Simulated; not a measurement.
**HfS₃: band-structure calculation**

System: HfS₃ (slab, 8 atoms in the cell).
Method: DFT PBE+D3(BJ), scalar-relativistic, plane waves, PAW, no spin polarisation.

The structure derives from a Materials Project entry. It belongs to a series of runs on one base structure; here: field of -0.20 V/A along the normal, atoms held. Figures and captions count atoms from 1; the log counts them from 0 in places.

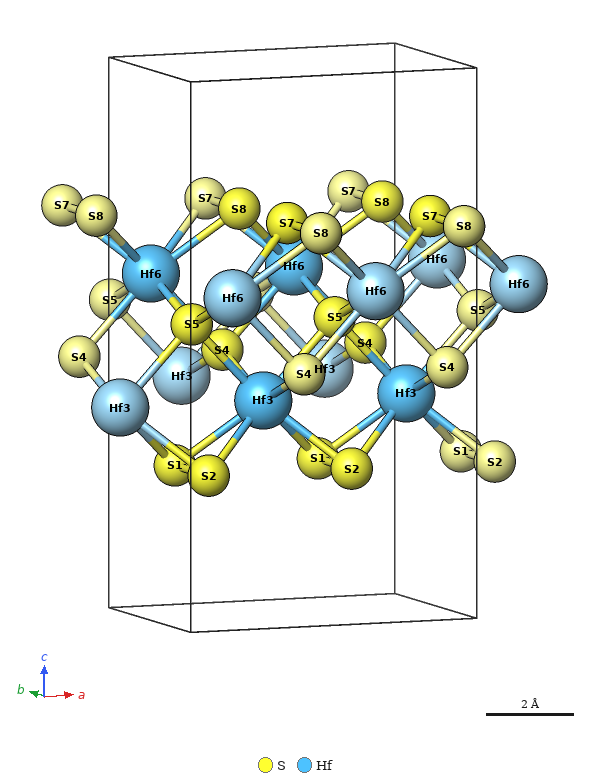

Fig. 1: The structure (ball-and-stick view of the 2 × 1 repeat of the cell, with the vacuum cut short, seen slightly off an axis; neighbours outside the cell are drawn fainter; atoms are numbered from 1 in the order of the input). An atom can appear more than once, as a periodic image. Near neighbours in the periodic cell (some may lie outside the picture): S has 2 Hf at 2.59 Å and 1 S at 2.10 Å; Hf has 8 S at 2.58 to 2.69 Å; S has 4 Hf at 2.58 to 2.69 Å.

## Summary

```json
{"quantity": "outcome", "value": "converged"}
{"quantity": "electrons treated", "value": "88"}
{"quantity": "free energy", "value": "−36866.8562 eV"}
{"quantity": "Fermi energy", "value": "−5.376 eV"}
{"quantity": "gap on the k-point mesh", "value": "1.06 eV"}
{"quantity": "gap on the band path", "value": "1.06 eV"}
{"quantity": "largest force (length of the vector)", "value": "0.077 eV/Å"}
{"quantity": "hardware", "value": "2 threads of Intel Xeon (Sapphire Rapids), 32 GiB of memory available, shared host"}
{"quantity": "wall time", "value": "86 s (CPU time 2.8 min)"}
{"quantity": "peak memory", "value": "1.5 GiB"}
```

## Remarks

Spin–orbit coupling is left out, which matters for Hf.

## The input
```yaml
crystal:
  lattice:
    - [3.5812588009, 0.0, 0.0]
    - [0.0, 5.069570649, 0.0]
    - [0.0, 0.0, 37.797912402]
  atoms:
    - { symbol: S, position: [0.25, 0.6303663216, 0.4222768146] }
    - { symbol: S, position: [0.25, 0.2163563286, 0.4222790699] }
    - { symbol: Hf, position: [0.75, 0.4233694067, 0.46344996] }
    - { symbol: S, position: [0.75, 0.9233728531, 0.4872849672] }
    - { symbol: S, position: [0.25, 0.4233762103, 0.5127150328] }
    - { symbol: Hf, position: [0.25, 0.9233796567, 0.53655004] }
    - { symbol: S, position: [0.75, 0.1303927348, 0.5777209301] }
    - { symbol: S, position: [0.75, 0.7163827418, 0.5777231854] }
  periodic: [true, true, false]
basis:
  ecutwfc: 420
kpoints:
  mp_grid: { grid: [8, 6, 1] }
  band_path:
    path:
      - [0, 0, 0]
      - [0.5, 0, 0]
      - [0.5, 0.5, 0]
      - [0, 0.5, 0]
      - [0, 0, 0]
      - [0.5, 0.5, 0]
    npoints: 8
hamiltonian:
  xc: pbe
  dispersion: d3bj
scf:
  occupations: { method: gaussian, width: 0.02 }
output:
  forces: true
  stress: true
  eigenvalues: true
  write_density: true
  write_potential: true
  elf: true
  volumetric_format: npy
efield:
  axis: 3
  amplitude: -0.2
```

Launch command:
```bash
dft run input.yaml --threads 2 --pin off --max-ram 5120MiB --backend cpu --events-out ev --progress --plain --runs-dir out
```

## What the program printed
```
Warning: at least one further symmetry operation maps every atom of the structure, as the run holds it, onto an atom to within 2.65e-5 (fractional), and is not used: no operation is sought that the atoms, as the run holds them, miss by more than 2.00e-5, twice crystal.symmetry.tolerance (1.0e-5). The run uses 2 unitary operations. The run imposes no operation that its atoms and lattice do not hold. Figures that only the operations left out would make equal are not made equal, and some can differ by far more than the structure misses those operations by: interpolated phonon frequencies and what the tetrahedron methods give by atom among them (crystal.symmetry.tolerance lists what is known). If the more symmetric structure is meant (of a frozen-density pass: in the run whose state it reads), write the positions to more decimals or symmetrise them. If the atoms are displaced on purpose, the operation is rightly left out
Engine: dft, x86_64-unknown-linux-gnu
Pseudopotentials: kind: paw
Pseudopotential: S, paw, valence charge 6, recommended cutoff 420 eV (normal), S.paw
Pseudopotential: Hf, paw, valence charge 26, recommended cutoff 420 eV (normal), Hf.paw
Functional definition: PBE
  parameter kappa = 0.804
  parameter beta = 0.06672455060314922
  exchange = pbe_x(kappa = kappa, mu = beta*pi^2/3)
  correlation = pbe_c(beta = beta)
Crystal: 8 atoms, lattice volume = 686.238 Å³
Basis set: ecut = 420 eV, 13341 PW (Γ), exchange–correlation on 48×72×512 points (8 copies of the dense FFT grid, shifted against one another)
Bands: 53, of which v1, the nominal top of the filled ones, is band 44 counted from 1 (43 counted from 0)
Symmetry: 2 space group operations
k-points: 20 of 48 (time reversal used)
Non-local potential: S, projectors of the file, l = 0: 2, l = 1: 2, l = 2: 2
Non-local potential: Hf, projectors of the file, l = 0: 3, l = 1: 2, l = 2: 2, l = 3: 3
PAW form: soft (Blöchl's): semilocal exchange-correlation on the pseudo side does not see the compensation charge
PAW one-centre angular grid: S, 110 points (default); XC on 64 Gauss nodes
PAW one-centre angular grid: Hf, 590 points (default); XC on 64 Gauss nodes
Initial density: superposition of atomic densities (neutral atoms: chi_scale 0, normalization atom, screened)
Initial wavefunctions: pseudopotential atomic-orbital guess
Functional: x = pbe(κ = 0.804, μ = 0.2195149727645171), c = pbe(β = 0.06672455060314922)
SCF iter   1: F=—  HF=-36868.257020 eV  |F-HF|=—  |Δ(HF+E_count)|=         —  Δρ=2.35e-2  dr2=4.92e0  ethr=3.10e-3  p=-0.161 e·Å  V_vac-E_F(+/−)=5.18/7.65 eV  ⟨swp⟩=11.7  Hψ=6271  notcnv=0
efield: sawtooth ramp at fractional position 0.7765 (placed from the atoms, in the widest stretch of the axis that holds none; the zero of the levels goes with the place), width 0.4471; the density the first Hamiltonian is built on has a dipole p = -0.161 e·Å; `efield.dipole_correction` is off, so that where the cell repeats along the axis the dipole's images put a field D = -4.24e-2 V/Å through it; the planar-averaged density in the ramp window peaks in size at 5.0e-8 e/Å³
preconditioner: auto → Resta (q_TF=auto, 1.937 Å⁻¹)  ε∞=2.1  [insulator: Δε(μ)=1.548 eV  Ē_g=11.348 eV  σ=0.020 eV  W_gap=1.00  n_scr=74 (ndim 8)  ℏωp=12.0 eV  f_vac=0.745  D(μ)=0.00/eV (n_scr^D=0)  ε∞_Penn≈2.1  vacuum switching on, ρ_ref=9.3e-3 e/Å³]
SCF iter   2: F=—  HF=-36866.946339 eV  |F-HF|=—  |Δ(HF+E_count)|=    1.31e0  Δρ=9.50e-3  dr2=4.45e-1  ethr=3.10e-3  p=-0.137 e·Å  V_vac-E_F(+/−)=4.32/7.02 eV  ⟨swp⟩=4.2  Hψ=2359  notcnv=0  defer=68
SCF iter   3: F=—  HF=-36866.872247 eV  |F-HF|=—  |Δ(HF+E_count)|=   7.41e-2  Δρ=4.35e-3  dr2=1.28e-1  ethr=5.06e-4  p=-0.168 e·Å  V_vac-E_F(+/−)=4.24/6.64 eV  ⟨swp⟩=3.5  Hψ=2487  notcnv=0  defer=68
SCF iter   4: F=—  HF=-36866.860892 eV  |F-HF|=—  |Δ(HF+E_count)|=   1.14e-2  Δρ=1.65e-3  dr2=6.06e-2  ethr=1.46e-4  p=-0.122 e·Å  V_vac-E_F(+/−)=3.98/6.83 eV  ⟨swp⟩=4.3  Hψ=2506  notcnv=0  defer=68
SCF iter   5: F=—  HF=-36866.856930 eV  |F-HF|=—  |Δ(HF+E_count)|=   3.96e-3  Δρ=7.24e-4  dr2=1.74e-2  ethr=6.89e-5  p=-0.163 e·Å  V_vac-E_F(+/−)=4.10/6.54 eV  ⟨swp⟩=4.4  Hψ=1951  notcnv=0  defer=68
SCF iter   6: F=—  HF=-36866.855613 eV  |F-HF|=—  |Δ(HF+E_count)|=   1.32e-3  Δρ=2.81e-4  dr2=1.13e-3  ethr=1.98e-5  p=-0.148 e·Å  V_vac-E_F(+/−)=4.02/6.61 eV  ⟨swp⟩=3.8  Hψ=1961  notcnv=0  defer=68
SCF iter   7: F=—  HF=-36866.855680 eV  |F-HF|=—  |Δ(HF+E_count)|=   6.70e-5  Δρ=1.31e-4  dr2=1.38e-4  ethr=1.28e-6  p=-0.148 e·Å  V_vac-E_F(+/−)=4.03/6.62 eV  ⟨swp⟩=3.0  Hψ=2014  notcnv=0  defer=68
SCF iter   8: F=—  HF=-36866.855715 eV  |F-HF|=—  |Δ(HF+E_count)|=   3.51e-5  Δρ=4.30e-5  dr2=9.05e-6  ethr=1.56e-7  p=-0.148 e·Å  V_vac-E_F(+/−)=4.02/6.62 eV  ⟨swp⟩=2.8  Hψ=2058  notcnv=0  defer=68
SCF iter   9: F=—  HF=-36866.856151 eV  |F-HF|=—  |Δ(HF+E_count)|=   4.36e-4  Δρ=1.57e-5  dr2=1.18e-6  ethr=1.03e-8  p=-0.148 e·Å  V_vac-E_F(+/−)=4.02/6.62 eV  ⟨swp⟩=3.0  Hψ=2330  notcnv=0  defer=68
SCF iter  10: F=—  HF=-36866.856153 eV  |F-HF|=—  |Δ(HF+E_count)|=   2.16e-6  Δρ=4.13e-6  dr2=1.74e-7  ethr=1.35e-9  p=-0.148 e·Å  V_vac-E_F(+/−)=4.02/6.62 eV  ⟨swp⟩=2.9  Hψ=2103  notcnv=0  defer=68
SCF iter  11: F=—  HF=-36866.856153 eV  |F-HF|=—  |Δ(HF+E_count)|=   1.12e-7  Δρ=2.46e-6  dr2=1.26e-7  ethr=1.14e-10  p=-0.148 e·Å  V_vac-E_F(+/−)=4.02/6.62 eV  ⟨swp⟩=27.5  Hψ=12746  notcnv=0
SCF iter  12: F=-36866.856153 eV  HF=-36866.856153 eV  |F-HF|=1.89e-10  |Δ(HF+E_count)|=   2.58e-8  Δρ=5.43e-7  dr2=2.68e-9  ethr=1.14e-10  p=-0.148 e·Å  V_vac-E_F(+/−)=4.02/6.62 eV  ⟨swp⟩=11.9  Hψ=8880  notcnv=0
SCF 1 converged in 12 iterations: F = -36866.856153 eV  dr2 = 2.68e-9
  greatest PAW one-centre occupation: 0.998 electrons in one spin orbital (limit 2), on the Hf atom at site 5 (counted from 0), in its partial waves of l = 0
```

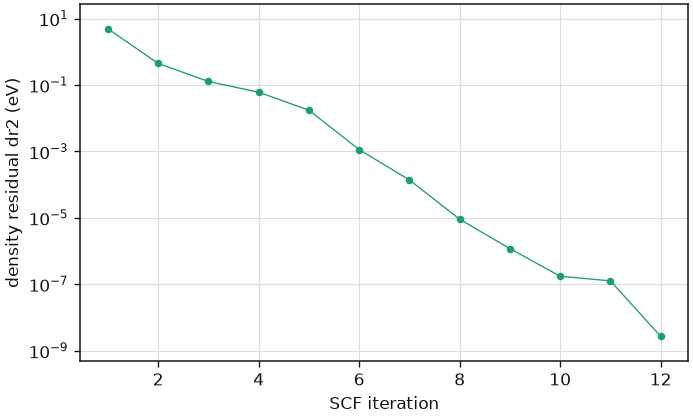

Fig. 2: Convergence of the self-consistent field: density residual dr2 against the SCF iteration. The residual falls at every step.

```
NSCF: frozen V_eff on 41 k-points
efield: sawtooth ramp at fractional position 0.7765 (kept from the solve that this one continues, or follows in the run), width 0.4471; the density the first Hamiltonian is built on has a dipole p = -0.148 e·Å; `efield.dipole_correction` is off, so that where the cell repeats along the axis the dipole's images put a field D = -3.89e-2 V/Å through it; the planar-averaged density in the ramp window peaks in size at 3.7e-8 e/Å³
SCF converged after 12 iterations
Free energy (F): -36866.856153 eV
Harris-Foulkes:  -36866.856153 eV  (|F-HF|=1.89e-10)
Internal energy: -36866.856153 eV  (E = F + TS)
E sigma→0 (E₀):  -36866.856153 eV
Fermi energy:    -5.376106 eV
Dipole field:    D = -0.038946 V/Å  (p = -0.147697 e·Å, saw-weighted)
Work function:   not extracted (applied field tilts the vacuum); planar V_es + V_field profile in the machine report
Levels:          The Fermi level and band energies are counted from a zero that moves with the ramp; work functions are not
--- Per-component energies (eV) ---
  E_band       = -1694.048869
  E_kinetic    = 1485.734165
  E_local      = -293076.778062  (includes V_loc(G=0)·N_el)
  E_nonlocal   = -2316.434601
  E_hartree    = 145224.318218
  E_xc         = -1183.206451
  E_vxc        = -1057.809001  (∫ρ·V_xc dr)
  E_paw        = -17454.464729  (= ΣΔE_a)
  E_vpaw       = 2822.635451  (= ΣTr[D̂ρ^β])
  E_aug_tail   = 0.000007  (compensation charges beyond the density's cutoff)
  E_efield     = -0.029539  (sawtooth field / dipole correction)
  E_vefield    = -0.029539  (∫n·V_field dr)
  E_ewald      = 130456.278344
  E_disp       = -2.273505  (pairwise vdW)
  E_smearing   = -0.000000  (= −TS)
  E_closure    = 0.000000  (closes the sum)
  Σ components = -36866.856153   (vs F -36866.856153, Δ=0.00e0)
--- Forces (eV/Å), atoms counted from 1 ---
  atom   1  S      0.00000000    -0.02016665     0.01799846
  atom   2  S      0.00000000     0.02021724     0.01792550
  atom   3  Hf     0.00000000     0.00009427    -0.07618272
  atom   4  S      0.00000000    -0.00005036     0.03853355
  atom   5  S      0.00000000     0.00005196     0.03866131
  atom   6  Hf     0.00000000    -0.00009685    -0.07703761
  atom   7  S      0.00000000     0.02055542     0.02008617
  atom   8  S      0.00000000    -0.02061125     0.02001986
  max |Σ_I F_I| component: 6.22e-6 eV/Å
--- 2D stress c σ (N/m, compression-positive) ---
        0.011035       0.000000       0.000000
        0.000000       0.009665       0.000000
        0.000000       0.000000       0.000000
  P = ½ c Tr σ = 0.0104 N/m
--- Band table (eV; the first three rows and the last of 20) ---
  k-point 0: bands = ["-67.6308", "-67.5613", "-36.3927", "-36.3196", "-36.2845", "-36.2141", "-36.2128", "-36.1430", "-20.9642", "-20.7866", "-18.6957", "-17.7379", "-17.6194", "-17.6000", "-17.5846", "-17.5757", "-17.5706", "-17.5513", "-17.5457", "-17.5374", "-17.5209", "-17.5138", "-17.5066", "-17.5006", "-17.4761", "-17.1595", "-16.0472", "-15.9280", "-11.7685", "-11.4790", "-11.1885", "-10.5398", "-9.9597", "-9.3268", "-9.2193", "-8.3673", "-7.9592", "-7.2441", "-6.6439", "-6.3370", "-6.3298", "-6.1698", "-6.0272", "-5.9962", "-4.8466", "-4.0893", "-2.0936", "-2.0576", "-1.7304", "-1.6712", "-1.3732", "-1.3083", "-1.2430"]
  k-point 1: bands = ["-67.6308", "-67.5613", "-36.3921", "-36.3209", "-36.2844", "-36.2144", "-36.2128", "-36.1444", "-20.9014", "-20.7349", "-18.6161", "-17.7641", "-17.6194", "-17.5995", "-17.5850", "-17.5770", "-17.5707", "-17.5511", "-17.5457", "-17.5370", "-17.5224", "-17.5136", "-17.5067", "-17.5006", "-17.4760", "-17.2556", "-16.3020", "-16.1720", "-11.4111", "-11.2634", "-10.8738", "-10.1670", "-9.9627", "-9.2957", "-9.1922", "-8.3636", "-7.9327", "-7.3087", "-6.9587", "-6.6857", "-6.4573", "-6.2792", "-6.1991", "-5.9058", "-4.7001", "-4.0675", "-2.6372", "-2.0443", "-2.0331", "-1.9466", "-1.6349", "-1.3997", "-1.2876"]
  k-point 2: bands = ["-67.6308", "-67.5613", "-36.3909", "-36.3236", "-36.2842", "-36.2149", "-36.2128", "-36.1472", "-20.7612", "-20.6236", "-18.4103", "-17.8967", "-17.6193", "-17.5988", "-17.5905", "-17.5802", "-17.5709", "-17.5506", "-17.5457", "-17.5363", "-17.5273", "-17.5148", "-17.5091", "-17.5007", "-17.4756", "-17.4272", "-16.7317", "-16.5781", "-11.2238", "-10.4286", "-10.1064", "-9.9050", "-9.2315", "-9.2265", "-9.1348", "-8.3754", "-7.8255", "-7.7464", "-7.6579", "-7.1866", "-6.5715", "-6.4591", "-6.2094", "-5.9840", "-4.3959", "-4.0711", "-3.8356", "-3.5697", "-2.7567", "-2.3796", "-1.6981", "-1.5628", "-1.0317"]
  k-point 19: bands = ["-67.6266", "-67.5572", "-36.4540", "-36.3830", "-36.3567", "-36.2900", "-36.1998", "-36.1320", "-20.3031", "-20.1834", "-17.8086", "-17.7969", "-17.6337", "-17.6149", "-17.5905", "-17.5773", "-17.5655", "-17.5590", "-17.5511", "-17.5461", "-17.5175", "-17.5080", "-17.5054", "-17.4953", "-17.3358", "-17.3303", "-16.6993", "-16.5837", "-11.4317", "-11.3782", "-9.9083", "-9.8540", "-9.3669", "-9.3301", "-9.1472", "-9.0153", "-8.7128", "-8.6224", "-7.8934", "-7.8926", "-7.5777", "-7.5399", "-7.0472", "-6.9586", "-4.3897", "-4.2738", "-2.3489", "-2.2814", "-1.9320", "-1.8755", "-1.3619", "-1.3479", "-0.7869"]
```

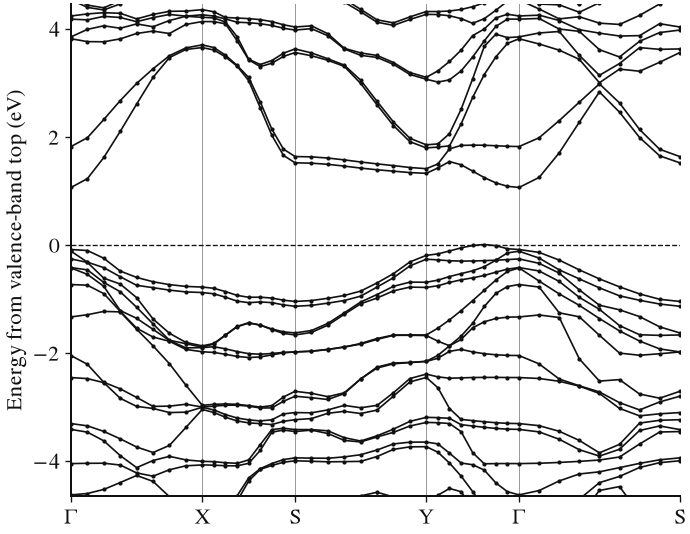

Fig. 3: Band structure along Γ–X–S–Y–Γ–S, with energies from the valence-band top. There is a gap of 1.06 eV on this path, indirect, from between Y and Γ to Γ.

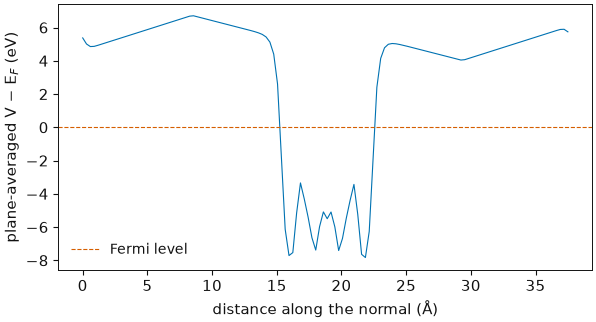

Fig. 4: Plane average of the electrostatic potential energy of an electron across the cell, from the Fermi level.

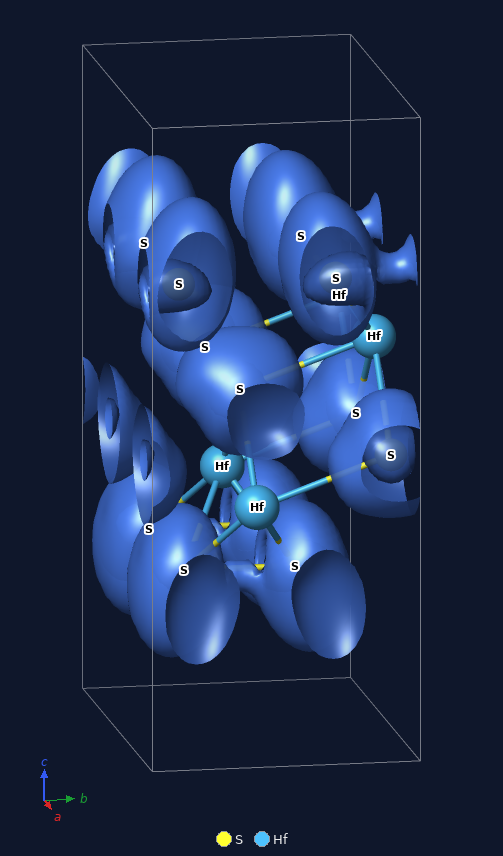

Fig. 5: Isosurface of the electron localisation function at 0.7 (blue), seen slightly off an axis. Only the valence region is drawn (cores and ρ < 0.01 e/Å³ removed). Sticks mark near contacts. Values along some short contacts: Hf–S (2.58 Å): the ELF is about 0.45 at the midpoint. The fields are those of the smooth PAW valence density.

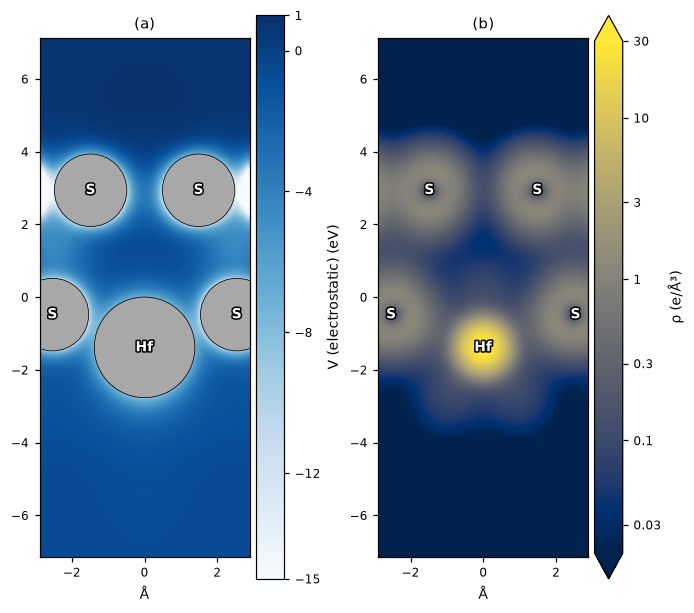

Fig. 6: (a) electrostatic potential energy of an electron; (b) valence charge density (pseudo) on the (100) plane of the calculation cell, a cut from vacuum to vacuum. Grey discs, where drawn, cover atomic cores. Hf–S (2.69 Å): ρ at the midpoint is about 0.34 e/Å³. The density dies away to nearly zero in the vacuum.
